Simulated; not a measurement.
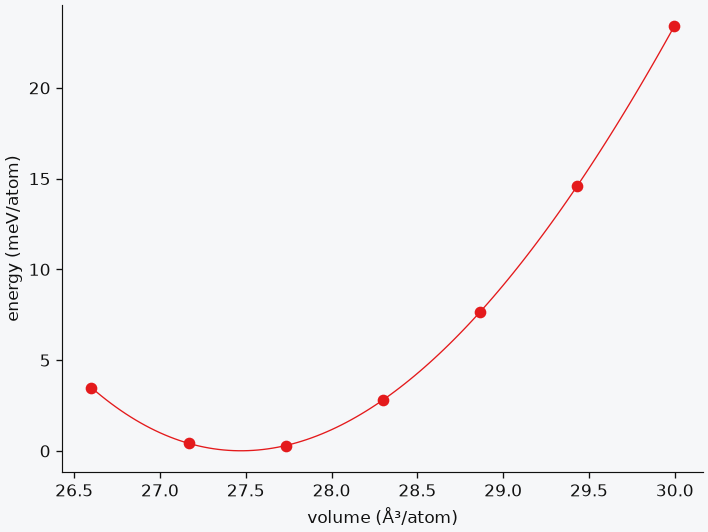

The picture above shows the energy against volume for SrCl₂, space group Fm-3m (No. 225).

Starting cell:
```
CELL_PARAMETERS angstrom
0.00000 3.48835 3.48835
3.48835 0.00000 3.48835
3.48835 3.48835 0.00000
ATOMIC_POSITIONS crystal
Sr 0.00000 0.00000 0.00000
Cl 0.75000 0.75000 0.75000
Cl 0.25000 0.25000 0.25000
```

Method: all-electron LAPW DFT, no spin polarisation; energies at scaled volumes of the given cell, shape and fractions fixed, counted from the fit's minimum, third-order Birch-Murnaghan fit. Level: PBEsol.

| setting | value |
| --- | --- |
| k mesh | 7×7×7 |
| occupations | Fermi–Dirac |
| smearing width | 0.05 eV |
| potentials | all electron LAPW, scalar relativistic |
| program settings | basis error eV/atom 0.002 |

This calculation gives: equilibrium volume 27.47 Å³/atom and bulk modulus 38.0 GPa.

Now the level changes from PBEsol to r2SCAN. What happens?

The equilibrium volume rises from 27.47 to 28.51 Å³/atom (+3.8 %) and the bulk modulus hardly changes (38.0 and 37.5 GPa).

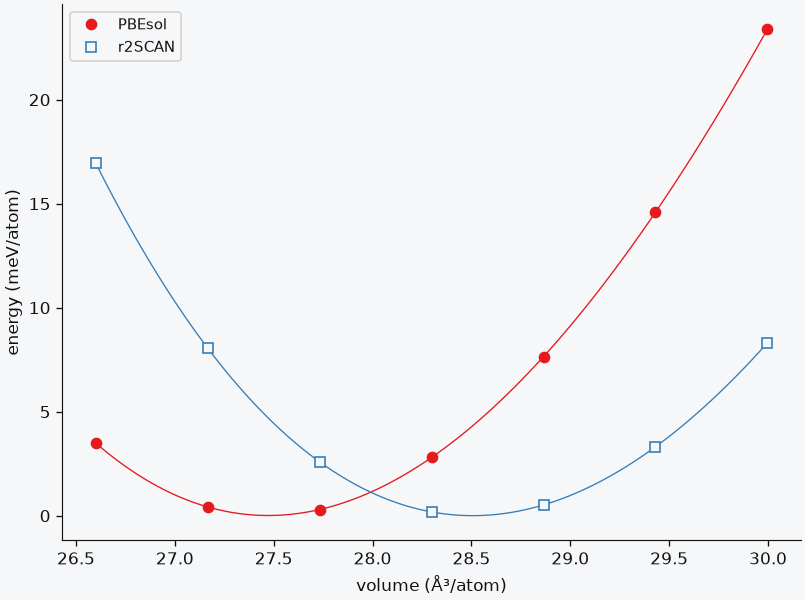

The two results together.

V0 and the bulk modulus come from third-order Birch–Murnaghan fits.

Wall times with 3 atoms in the input: PBEsol equation of state, 23 s; r2SCAN equation of state, 29 s. They ran on 2 threads of Intel Xeon Platinum 8259CL (Skylake/Cascade Lake). The times give a sense of scale, and aren't a controlled comparison. The hosts were shared, so the times are rough. The program was a development build.
